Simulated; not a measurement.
Cell and atoms:

```
CELL_PARAMETERS angstrom
5.70135 0.00000 0.00000
0.00000 5.70135 0.00000
0.00000 0.00000 5.70135
ATOMIC_POSITIONS crystal
Gd 0.00000 0.00000 0.00000
P 0.50000 0.00000 0.00000
Gd 0.00000 0.50000 0.50000
P 0.50000 0.50000 0.50000
Gd 0.50000 0.00000 0.50000
P 0.00000 0.00000 0.50000
Gd 0.50000 0.50000 0.00000
P 0.00000 0.50000 0.00000
```

Q: What does this file describe?

A: Formula: GdP. The lattice is face-centred cubic and the space group Fm-3m (No. 225). This arrangement goes by the name rock salt (NaCl type). Cell content 4 Gd, 4 P; Z = 4. About every Gd there are six P in an octahedral arrangement at 2.85 Å. P is linked to six Gd in an octahedral arrangement at 2.85 Å. The bonds build a three-dimensional framework.

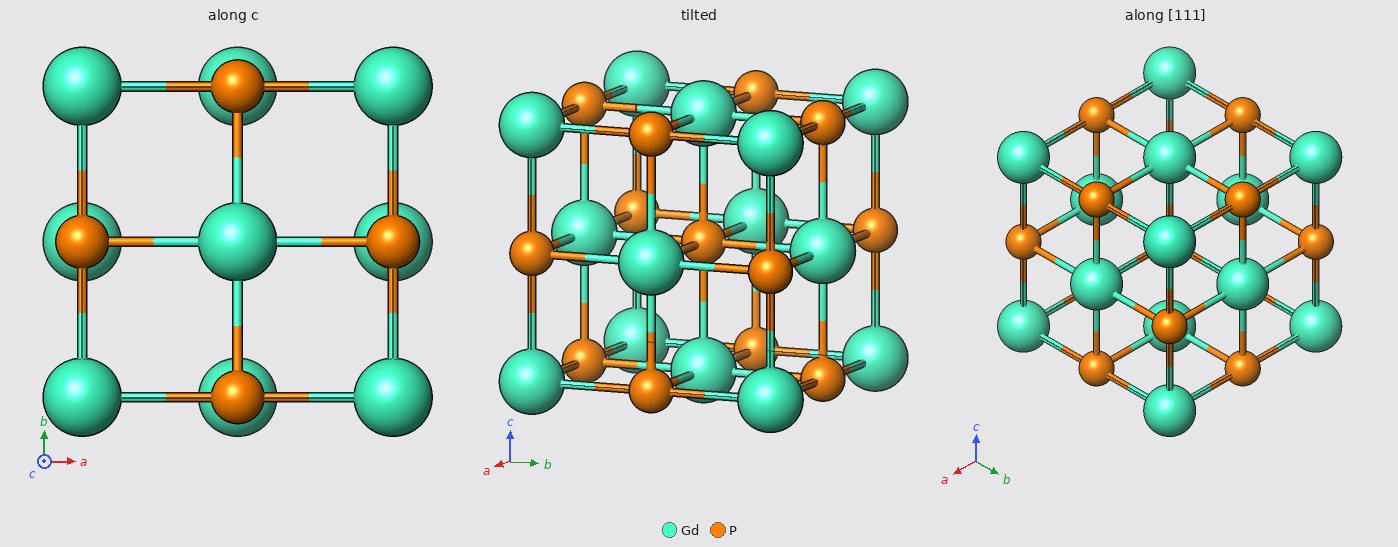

This ball-and-stick model is shown along the c axis, slightly off an axis and along [111]. The conventional unit cell is outlined; an atom on or near a face, edge or corner is repeated at each equivalent position.

Origin of the cell: a structure listed in the Materials Project. The cell was then strained or its atoms displaced on purpose. It went into a calculation with the program.

The run behind this (2 atoms in its input) took 53 s of wall time on one thread (processor not recorded). The program was a development build.
